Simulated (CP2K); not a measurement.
Single-point calculation, with input and output: InP

The run: single-point calculation of InP (2 atoms in the cell). Method and program: with the settings of its input (CP2K 2026.2).

The structure derives from an entry of the Crystallography Open Database. Some settings of this run were made unusual or wrong on purpose. The geometry comes from this level: r2SCAN.

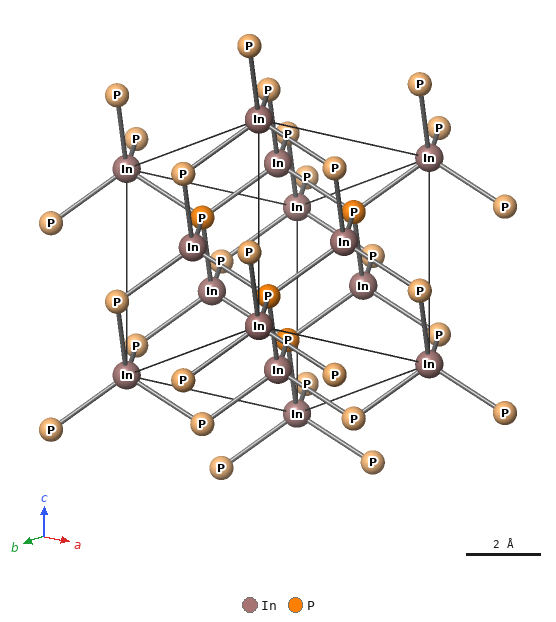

Figure 1. The input geometry (ball-and-stick view of the cell 4 times as large as that of the calculation, set on its symmetry axes, seen at an oblique angle; neighbours outside the cell are drawn fainter). An atom can appear more than once, as a periodic image. Near neighbours in the periodic cell (some may lie outside the picture): In has 4 P at 2.56 Å; P has 4 In at 2.56 Å.

The input
```
&GLOBAL
 PROJECT run
 RUN_TYPE ENERGY_FORCE
 PRINT_LEVEL LOW
&END GLOBAL
&FORCE_EVAL
 METHOD QS
 STRESS_TENSOR ANALYTICAL
 &DFT
  BASIS_SET_FILE_NAME BASIS_MOLOPT
  POTENTIAL_FILE_NAME GTH_POTENTIALS
  &QS
   EXTRAPOLATION USE_GUESS
  &END QS
  &MGRID
   CUTOFF 350
   REL_CUTOFF 50
  &END MGRID
  &XC
   &XC_FUNCTIONAL PBE
   &END XC_FUNCTIONAL
  &END XC
  &KPOINTS
   SCHEME MONKHORST-PACK 1 1 1
   SYMMETRY F
   FULL_GRID F
  &END KPOINTS
  &SCF
   ADDED_MOS 8
   EPS_SCF 1e-6
   MAX_SCF 80
   &DIAGONALIZATION
   &END DIAGONALIZATION
   &MIXING
    METHOD BROYDEN_MIXING
    ALPHA 0.3
   &END MIXING
   &SMEAR
    METHOD FERMI_DIRAC
    ELECTRONIC_TEMPERATURE [K] 232
   &END SMEAR
   &PRINT
    &ITERATION_INFO
    &END ITERATION_INFO
   &END PRINT
  &END SCF
  &PRINT
   &BAND_STRUCTURE
    FILE_NAME bands.bs
    ADDED_MOS 6
    &KPOINT_SET
     UNITS B_VECTOR
     SPECIAL_POINT 0.00000000 0.00000000 0.00000000
     NPOINTS 0
    &END KPOINT_SET
    &KPOINT_SET
     UNITS B_VECTOR
     SPECIAL_POINT -0.50000000 -0.50000000 0.00000000
     NPOINTS 0
    &END KPOINT_SET
    &KPOINT_SET
     UNITS B_VECTOR
     SPECIAL_POINT -0.37500000 -0.37500000 0.25000000
     NPOINTS 0
    &END KPOINT_SET
    &KPOINT_SET
     UNITS B_VECTOR
     SPECIAL_POINT -0.37500000 0.00000000 0.37500000
     NPOINTS 0
    &END KPOINT_SET
    &KPOINT_SET
     UNITS B_VECTOR
     SPECIAL_POINT 0.00000000 0.00000000 0.50000000
     NPOINTS 0
    &END KPOINT_SET
    &KPOINT_SET
     UNITS B_VECTOR
     SPECIAL_POINT -0.50000000 -0.25000000 0.25000000
     NPOINTS 0
    &END KPOINT_SET
   &END BAND_STRUCTURE
  &END PRINT
 &END DFT
 &SUBSYS
  &CELL
   A 4.17732290 0.00000000 0.00000000
   B 2.08866145 3.61766775 0.00000000
   C 2.08866145 1.20588925 3.41076986
  &END CELL
  &COORD
   SCALED
   In -0.00000000 0.00000000 0.00000000
   P 0.25000000 0.25000000 0.25000000
  &END COORD
  &KIND In
   BASIS_SET DZVP-MOLOPT-SR-GTH
   POTENTIAL GTH-PBE
  &END KIND
  &KIND P
   BASIS_SET DZVP-MOLOPT-SR-GTH
   POTENTIAL GTH-PBE
  &END KIND
 &END SUBSYS
 &PRINT
  &STRESS_TENSOR
  &END STRESS_TENSOR
  &FORCES
  &END FORCES
 &END PRINT
&END FORCE_EVAL
```

Command:
```bash
cp2k.psmp -i run.inp
```

What the program printed
```
sy3y2o

 CP2K| version string:                                       CP2K version 2026.2
 CP2K|            -lib tblite libvori libbqb
 CP2K| Input file name                                                   run.inp

 GLOBAL| Force Environment number                                              1
 GLOBAL| Cholesky decomposition library                                ScaLAPACK
 GLOBAL| Direct generalized diagonalization requested                          F
 GLOBAL| Matrix multiplication library                                 ScaLAPACK

 GENERATE|  Preliminary Number of Bonds generated:                             0
 GENERATE|  Achieved consistency in connectivity generation.

 *******************************************************************************
 *******************************************************************************
 **                                                                           **
 **     #####                         ##              ##                      **
 **    ##   ##            ##          ##              ##                      **
 **   ##     ##                       ##            ######                    **
 **   ##     ##  ##   ##  ##   #####  ##  ##   ####   ##    #####    #####    **
 **   ##     ##  ##   ##  ##  ##      ## ##   ##      ##   ##   ##  ##   ##   **
 **   ##  ## ##  ##   ##  ##  ##      ####     ###    ##   ######   ######    **
 **    ##  ###   ##   ##  ##  ##      ## ##      ##   ##   ##       ##        **
 **     #######   #####   ##   #####  ##  ##  ####    ##    #####   ##        **
 **           ##                                                    ##        **
 **                                                                           **
 **                                                ... make the atoms dance   **
 **                                                                           **
 **                      J. Chem. Phys. 152, 194103 (2020)                    **
 **                                                                           **
 *******************************************************************************

 TOTAL NUMBERS AND MAXIMUM NUMBERS

  Total number of            - Atomic kinds:                                   2
                             - Atoms:                                          2
                             - Shell sets:                                     2
                             - Shells:                                        12
                             - Primitive Cartesian functions:                 10
                             - Cartesian basis functions:                     44
                             - Spherical basis functions:                     38

  Maximum angular momentum of- Orbital basis functions:                        3
                             - Local part of the GTH pseudopotential:          0
                             - Non-local part of the GTH pseudopotential:      4

 SCF PARAMETERS         Density guess:                                    ATOMIC
                        --------------------------------------------------------
                        max_scf:                                              80
                        max_scf_history:                                       0
                        max_diis:                                              4
                        --------------------------------------------------------
                        eps_scf:                                        1.00E-06
                        eps_scf_history:                                0.00E+00
                        eps_diis:                                       1.00E-01
                        eps_eigval:                                     1.00E-05
                        --------------------------------------------------------
                        level_shift [a.u.]:                             0.000000
                        added MOs                                         8    0
                        --------------------------------------------------------
                        Mixing method:                            BROYDEN_MIXING
                                                charge density mixing in g-space
                        --------------------------------------------------------
                        Smear method:                                FERMI_DIRAC
                        Electronic temperature [K]:                        232.0
                        Electronic temperature [a.u.]:                  7.35E-04
                        Accuracy threshold:                             1.00E-10
                        --------------------------------------------------------
                        No outer SCF

 Extrapolation method: initial_guess

 Number of electrons:                                                         18
 Number of occupied orbitals:                                                  9
 Number of molecular orbitals:                                                17

 Number of orbital functions:                                                 38
 Number of independent orbital functions:                                     38

 SCF WAVEFUNCTION OPTIMIZATION

  ------------------------------------------------------------------------------
     1 NoMix/Diag. 0.30E+00    0.3     2.04687365       -62.9914761966 -6.30E+01
     2 Broy./Diag. 0.30E+00    0.6     0.27681377       -61.7027652983  1.29E+00
     3 Broy./Diag. 0.30E+00    0.6     1.82429900       -62.1123851539 -4.10E-01
     4 Broy./Diag. 0.30E+00    0.6     1.08493329       -62.1634285368 -5.10E-02
     5 Broy./Diag. 0.30E+00    0.6     0.39699635       -62.3362340070 -1.73E-01
     6 Broy./Diag. 0.30E+00    0.6     0.42528659       -62.4163813764 -8.01E-02
     7 Broy./Diag. 0.30E+00    0.6     0.08451831       -62.3983857770  1.80E-02
     8 Broy./Diag. 0.30E+00    0.6     0.01874961       -62.3970094836  1.38E-03
     9 Broy./Diag. 0.30E+00    0.6     0.03362102       -62.3836301534  1.34E-02
    10 Broy./Diag. 0.30E+00    0.6     0.04015344       -62.3815085194  2.12E-03
    11 Broy./Diag. 0.30E+00    0.6     0.01791621       -62.3779523107  3.56E-03
    12 Broy./Diag. 0.30E+00    0.6     0.01484609       -62.3741056870  3.85E-03
    13 Broy./Diag. 0.30E+00    0.6     0.02170739       -62.3731224893  9.83E-04
    14 Broy./Diag. 0.30E+00    0.6     0.01123902       -62.3701521880  2.97E-03
    15 Broy./Diag. 0.30E+00    0.6     0.00396312       -62.3701667881 -1.46E-05
    16 Broy./Diag. 0.30E+00    0.6     0.00951874       -62.3708174845 -6.51E-04
    17 Broy./Diag. 0.30E+00    0.6     0.00724004       -62.3715196047 -7.02E-04
    18 Broy./Diag. 0.30E+00    0.6     0.00248183       -62.3718149342 -2.95E-04
    19 Broy./Diag. 0.30E+00    0.6     0.00440270       -62.3718939882 -7.91E-05
    20 Broy./Diag. 0.30E+00    0.6     0.00231290       -62.3721096182 -2.16E-04
    21 Broy./Diag. 0.30E+00    0.6     0.00052176       -62.3722460921 -1.36E-04
    22 Broy./Diag. 0.30E+00    0.6     0.00178363       -62.3722492285 -3.14E-06
    23 Broy./Diag. 0.30E+00    0.6     0.00155369       -62.3722707963 -2.16E-05
    24 Broy./Diag. 0.30E+00    0.6     0.00032997       -62.3722314697  3.93E-05
    25 Broy./Diag. 0.30E+00    0.6     0.00108148       -62.3722257636  5.71E-06
    26 Broy./Diag. 0.30E+00    0.6     0.00088702       -62.3722273323 -1.57E-06
    27 Broy./Diag. 0.30E+00    0.6     0.00021179       -62.3722287895 -1.46E-06
    28 Broy./Diag. 0.30E+00    0.6     0.00035413       -62.3722139684  1.48E-05
    29 Broy./Diag. 0.30E+00    0.6     0.00040328       -62.3722262291 -1.23E-05
    30 Broy./Diag. 0.30E+00    0.6     0.00024722       -62.3722245350  1.69E-06
    31 Broy./Diag. 0.30E+00    0.6     0.00018843       -62.3722317880 -7.25E-06
    32 Broy./Diag. 0.30E+00    0.6     0.00019320       -62.3722331716 -1.38E-06
    33 Broy./Diag. 0.30E+00    0.6     0.00006019       -62.3722360394 -2.87E-06
    34 Broy./Diag. 0.30E+00    0.6     0.00003884       -62.3722407059 -4.67E-06
    35 Broy./Diag. 0.30E+00    0.6     0.00003500       -62.3722412892 -5.83E-07
    36 Broy./Diag. 0.30E+00    0.6     0.00005585       -62.3722427649 -1.48E-06
    37 Broy./Diag. 0.30E+00    0.6     0.00004272       -62.3722407534  2.01E-06
    38 Broy./Diag. 0.30E+00    0.6     0.00003624       -62.3722409938 -2.40E-07
    39 Broy./Diag. 0.30E+00    0.6     0.00003763       -62.3722389806  2.01E-06
    40 Broy./Diag. 0.30E+00    0.6     0.00003609       -62.3722383201  6.61E-07
    41 Broy./Diag. 0.30E+00    0.6     0.00002094       -62.3722387814 -4.61E-07
    42 Broy./Diag. 0.30E+00    0.6     0.00003516       -62.3722374568  1.32E-06
    43 Broy./Diag. 0.30E+00    0.6     0.00003447       -62.3722369792  4.78E-07
    44 Broy./Diag. 0.30E+00    0.6     0.00002504       -62.3722379956 -1.02E-06
    45 Broy./Diag. 0.30E+00    0.6     0.00002356       -62.3722367454  1.25E-06
    46 Broy./Diag. 0.30E+00    0.6     0.00001484       -62.3722369326 -1.87E-07
    47 Broy./Diag. 0.30E+00    0.6     0.00000825       -62.3722367529  1.80E-07
    48 Broy./Diag. 0.30E+00    0.6     0.00001060       -62.3722366190  1.34E-07
    49 Broy./Diag. 0.30E+00    0.6     0.00001086       -62.3722365709  4.81E-08
    50 Broy./Diag. 0.30E+00    0.6     0.00000967       -62.3722365100  6.09E-08
    51 Broy./Diag. 0.30E+00    0.6     0.00000973       -62.3722364237  8.62E-08
    52 Broy./Diag. 0.30E+00    0.6     0.00000647       -62.3722364513 -2.76E-08
    53 Broy./Diag. 0.30E+00    0.6     0.00000420       -62.3722363471  1.04E-07
    54 Broy./Diag. 0.30E+00    0.6     0.00000412       -62.3722363319  1.52E-08
    55 Broy./Diag. 0.30E+00    0.6     0.00000462       -62.3722363325 -6.24E-10
    56 Broy./Diag. 0.30E+00    0.6     0.00000256       -62.3722362463  8.62E-08
    57 Broy./Diag. 0.30E+00    0.6     0.00000328       -62.3722362857 -3.93E-08
    58 Broy./Diag. 0.30E+00    0.6     0.00000286       -62.3722362519  3.38E-08
    59 Broy./Diag. 0.30E+00    0.6     0.00000223       -62.3722362207  3.12E-08
    60 Broy./Diag. 0.30E+00    0.6     0.00000177       -62.3722362139  6.74E-09
    61 Broy./Diag. 0.30E+00    0.6     0.00000230       -62.3722362159 -2.01E-09
    62 Broy./Diag. 0.30E+00    0.6     0.00000101       -62.3722361761  3.99E-08
    63 Broy./Diag. 0.30E+00    0.6     0.00000130       -62.3722362011 -2.50E-08
    64 Broy./Diag. 0.30E+00    0.6     0.00000121       -62.3722361676  3.35E-08
    65 Broy./Diag. 0.30E+00    0.6     0.00000101       -62.3722361741 -6.47E-09
    66 Broy./Diag. 0.30E+00    0.6     0.00000069       -62.3722361602  1.39E-08

  *** SCF run converged in    66 steps ***

  Electronic density on regular grids:        -17.9999999975        0.0000000025
  Core density on regular grids:               17.9999999980       -0.0000000020
  Total charge density on r-space grids:        0.0000000005
  Total charge density g-space grids:           0.0000000005

  Overlap energy of the core charge distribution:               0.00000000007591
  Self energy of the core charge distribution:               -106.35184076003340
  Core Hamiltonian energy:                                     32.81231273342800
  Hartree energy:                                              20.44567038522835
  Exchange-correlation energy:                                 -9.27590909510153
  Electronic entropic energy:                                  -0.00246942362189
  Fermi energy:                                                 0.22065717224525

  Total energy:                                               -62.37223616017981
  Total energy (extrapolated to T->0):                        -62.37100144836887

 KPOINTS| Band Structure Calculation
 KPOINTS| Number of k-point sets                                               6
 KPOINTS| Number of added MOs/bands                                            6
 KPOINTS| Number of k-points in set    1                                       1
 KPOINTS| In units of b-vector [2pi/Bohr]
 KPOINTS| Special point     1 not specifi     0.000000     0.000000     0.000000
 KPOINTS| Time for k-point line                                            0.004
 KPOINTS| Number of k-points in set    2                                       1
 KPOINTS| In units of b-vector [2pi/Bohr]
 KPOINTS| Special point     1 not specifi    -0.500000    -0.500000     0.000000
 KPOINTS| Time for k-point line                                            0.004
 KPOINTS| Number of k-points in set    3                                       1
 KPOINTS| In units of b-vector [2pi/Bohr]
 KPOINTS| Special point     1 not specifi    -0.375000    -0.375000     0.250000
 KPOINTS| Time for k-point line                                            0.004
 KPOINTS| Number of k-points in set    4                                       1
 KPOINTS| In units of b-vector [2pi/Bohr]
 KPOINTS| Special point     1 not specifi    -0.375000     0.000000     0.375000
 KPOINTS| Time for k-point line                                            0.004
 KPOINTS| Number of k-points in set    5                                       1
 KPOINTS| In units of b-vector [2pi/Bohr]
 KPOINTS| Special point     1 not specifi     0.000000     0.000000     0.500000
 KPOINTS| Time for k-point line                                            0.004
 KPOINTS| Number of k-points in set    6                                       1
 KPOINTS| In units of b-vector [2pi/Bohr]
 KPOINTS| Special point     1 not specifi    -0.500000    -0.250000     0.250000
 KPOINTS| Time for k-point line                                            0.004

 ENERGY| Total FORCE_EVAL ( QS ) energy [hartree]            -62.372236110088060

 FORCES| Atomic forces [hartree/bohr]
 FORCES|   Atom     x               y               z               |f|
 FORCES|      1  2.19196664E-08  1.70803341E-06 -1.99607529E-07   1.71979701E-06
 FORCES|      2 -1.60582224E-08 -1.70465061E-06  2.01996415E-07   1.71665201E-06
 FORCES| Sum     5.86144399E-09  3.38279340E-09  2.38888657E-09
 FORCES| Total atomic force                                       7.17680959E-09

 STRESS| Analytical stress tensor [bar]
 STRESS|                        x                   y                   z
 STRESS|      x        4.89314399985E+05  -3.20380817577E-01  -2.26546836637E-01
 STRESS|      y       -3.20380817577E-01   4.89315222699E+05  -4.18021403881E+00
 STRESS|      z       -2.26546836637E-01  -4.18021403881E+00   4.89316916806E+05
 STRESS| 1/3 Trace                                             4.89315513163E+05
 STRESS| Determinant                                           1.17156652529E+17

 STRESS| Eigenvectors and eigenvalues of the analytical stress tensor [bar]
 STRESS|                        1                   2                   3
 STRESS| Eigenvalues   4.89311746831E+05   4.89314457608E+05   4.89320335051E+05
 STRESS|      x           0.145957552667      0.989279996977      0.004634695420
 STRESS|      y           0.766148469997     -0.110070574376     -0.633167426972
 STRESS|      z           0.625869726653     -0.095966432874      0.774000987739
```

Outcome

```json
{"quantity": "outcome", "value": "converged"}
{"quantity": "space group (tolerance 0.01 Å)", "value": "F-43m (216)"}
{"quantity": "electrons treated", "value": "18"}
{"quantity": "free energy", "value": "−1697.2350 eV"}
{"quantity": "band gap", "value": "0.06 eV"}
{"quantity": "pressure", "value": "48.93 GPa"}
{"quantity": "largest force (length of the vector)", "value": "under 0.001 eV/Å"}
{"quantity": "hardware", "value": "2 threads of Arm Neoverse V1, 24 GiB of memory available, shared host"}
{"quantity": "wall time", "value": "43 s (CPU time 83 s)"}
{"quantity": "peak memory", "value": "0.24 GiB"}
```

Diagnosis

Some settings of this run were drawn to be unusual or wrong. It converged; results that depend on the unusual settings are not reference values.
